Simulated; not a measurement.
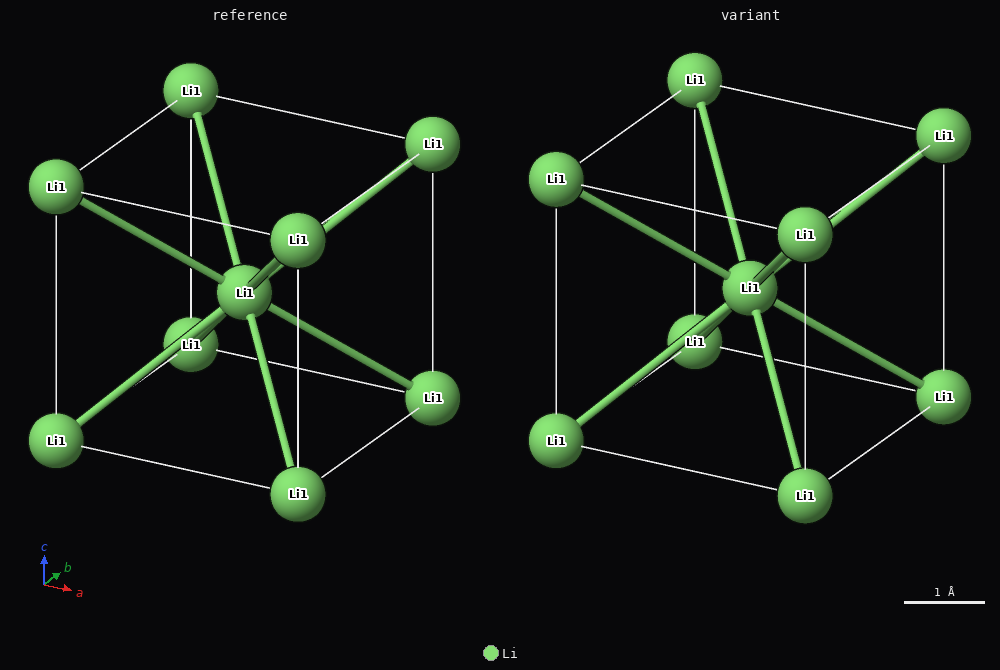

Left: a symmetric starting cell of Li. Right: the same structure after one change, at the same scale. A ball-and-stick model of the conventional cell (2 times the calculation's cell), seen from a free direction. Lengths and directions refer to the drawn axes.

Method: DFT r2SCAN, scalar-relativistic, plane waves, PAW. Set-up: plane-wave cutoff 500 eV; k-point mesh 16 × 16 × 16; occupations gaussian; smearing width 0.1 eV; no spin polarisation.

Question: What distinguishes the right structure from the left one?

Answer: All lengths are scaled by +2.9 % (volume +9.0 %), the atoms keeping their fractional coordinates. No relaxation follows. The starting cell wasn't computed here and needn't be at equilibrium, so the pressure needn't be due to the change alone.

Question: How do the computed properties respond?

Answer: The pressure is −1.2 GPa (not all of it need come from the change, since the unchanged cell can be under pressure at this level too). All forces vanish by symmetry. Some distances before and after: Li–Li 3.031 → 3.120 Å. The space group stays Im-3m (No. 229).

Run time: the r2SCAN single point behind this needed 4 s of wall time on one thread (processor not recorded). Launch command: `dft run input.yaml --threads 1 --pin off --max-ram 1331MiB --backend cpu --events-out ev --progress --plain --runs-dir out`. The program was a development build.
